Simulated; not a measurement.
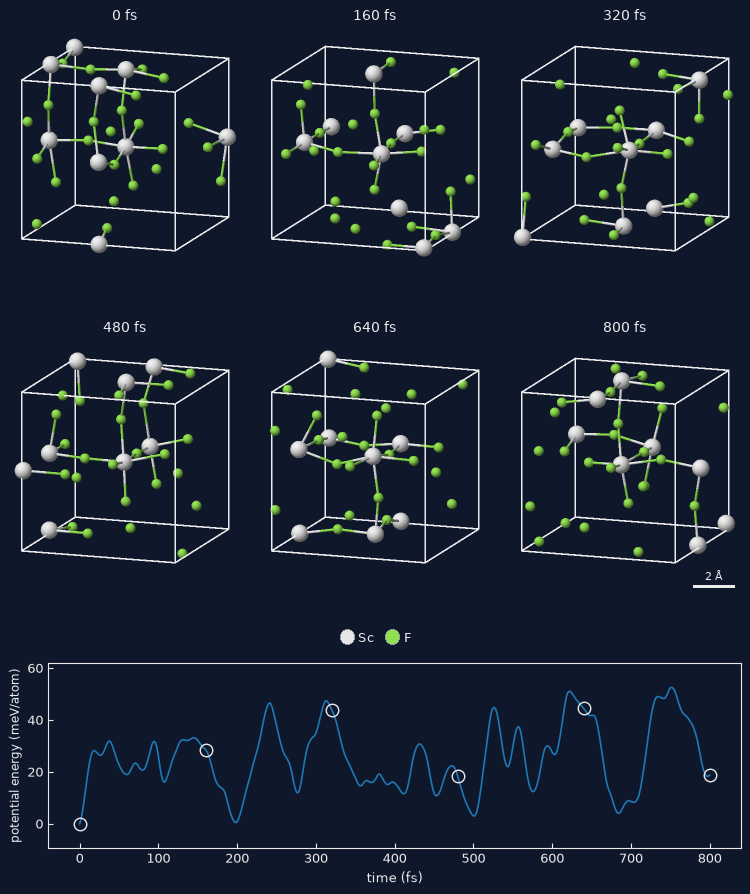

A Born-Oppenheimer molecular dynamics run of a 32-atom cell of ScF3, 800 fs long. It starts from the last geometry of an earlier run, with fresh velocities. Frames and the history of the run. The picture is a ball-and-stick view of the simulation cell, seen slightly off an axis. Atoms that leave the cell re-enter on the other side. Bonds to atoms that aren't drawn are left out.

Theory: DFT PBE, scalar-relativistic, plane waves, PAW. Set-up: plane-wave cutoff 420 eV; k-point mesh 1 × 1 × 1; Fermi-Dirac smearing 0.05 eV; low-accuracy preset; Langevin thermostat (NVT); set temperature 800 K; time step 2 fs; friction 0.005 per fs.

The input:
```yaml
accuracy: low
crystal:
  lattice:
    - [-5.702817, -3.292523, 4.653358]
    - [5.702817, -3.292523, 4.653358]
    - [0.0, 6.585045, 4.653358]
  atoms:
    - { symbol: Sc, position: [0.48370308, 0.49585208, 0.50447011] }
    - { symbol: Sc, position: [0.01911951, -0.00091905, -0.00477953] }
    - { symbol: F, position: [0.53495334, 0.75396632, 0.521792] }
    - { symbol: F, position: [0.73068465, 0.5071924, 0.44516579] }
    - { symbol: F, position: [0.55310254, 0.49353294, 0.74811143] }
    - { symbol: F, position: [0.50023526, 0.25754881, 0.53037392] }
    - { symbol: F, position: [0.22902062, 0.49096311, 0.5950119] }
    - { symbol: F, position: [0.42891612, 0.52522172, 0.25078112] }
    - { symbol: Sc, position: [-0.00116553, -0.01270577, 0.49917325] }
    - { symbol: Sc, position: [0.49373759, 0.50093483, -0.0063052] }
    - { symbol: F, position: [0.01578321, 0.23373854, 0.48218798] }
    - { symbol: F, position: [0.26871619, 0.95450924, 0.49029442] }
    - { symbol: F, position: [0.98017853, 0.02998203, 0.73375135] }
    - { symbol: F, position: [0.99875664, 0.73564035, 0.56911112] }
    - { symbol: F, position: [0.74880702, 0.01130007, 0.45010333] }
    - { symbol: F, position: [0.04663546, 0.96252064, 0.23011469] }
    - { symbol: Sc, position: [-0.01680431, 0.49669258, -0.00402279] }
    - { symbol: Sc, position: [0.51077168, 0.00635605, 0.51543928] }
    - { symbol: F, position: [-0.00841417, 0.73979362, 0.95489734] }
    - { symbol: F, position: [0.2226087, 0.51235594, -0.06162238] }
    - { symbol: F, position: [1.01173059, 0.53051151, 0.26649262] }
    - { symbol: F, position: [1.01219838, 0.25336826, 0.04329589] }
    - { symbol: F, position: [0.73715154, 0.46306941, 1.04418067] }
    - { symbol: F, position: [-0.06999614, 0.4428381, 0.75348812] }
    - { symbol: Sc, position: [0.5140659, 0.01900542, -0.00573251] }
    - { symbol: Sc, position: [-0.01757192, 0.49221807, 0.51236126] }
    - { symbol: F, position: [0.45779201, 0.25685666, 0.96877483] }
    - { symbol: F, position: [0.77451286, 1.0177132, 0.04457928] }
    - { symbol: F, position: [0.51698584, 0.05209121, 0.25500536] }
    - { symbol: F, position: [0.51648478, 0.75546919, -0.03590004] }
    - { symbol: F, position: [0.25291642, 0.0031145, 0.94366627] }
    - { symbol: F, position: [0.5737085, 1.02277368, 0.75125104] }
basis:
  ecutwfc: 420.0
kpoints:
  mp_grid: { grid: [1, 1, 1] }
hamiltonian:
  xc: pbe
scf:
  occupations: { method: fermi_dirac, width: 0.05 }
  lower_state_search: "off"
md:
  timestep: 2
  n_steps: 400
  ensemble: nvt_langevin
  temperature: 800.0
  initial_velocities: maxwell_boltzmann
  seed: 86153
  friction: 0.005
```

Launched with:
```bash
dft run input.yaml --threads 2 --pin off --max-ram 5120MiB --backend cpu --events-out ev --progress --plain --runs-dir out
```

Q: Describe the run.

A: Root-mean-square distances from the starting positions over the second half, with the common drift of all atoms taken out: F 0.71 Å, Sc 0.27 Å. Against the typical shortest distance between atoms in the first frame, about 2.0 Å, the F atoms make wide excursions, while the Sc atoms stay at their sites; the run is too short to say whether this is diffusion. The mean temperature in the second half is 782 K (standard deviation 132 K). The potential energy in the second half lies on average 26.9 meV per atom above the first frame.

Limits of the set-up: the program's low-accuracy preset was used.

Time and hardware: the PBE dynamics run behind this (32 atoms in its input) took 21 min on 2 threads of Arm Neoverse V1, with a peak memory of 0.62 GiB. The host was shared, so the time is rough. The program was a development build.
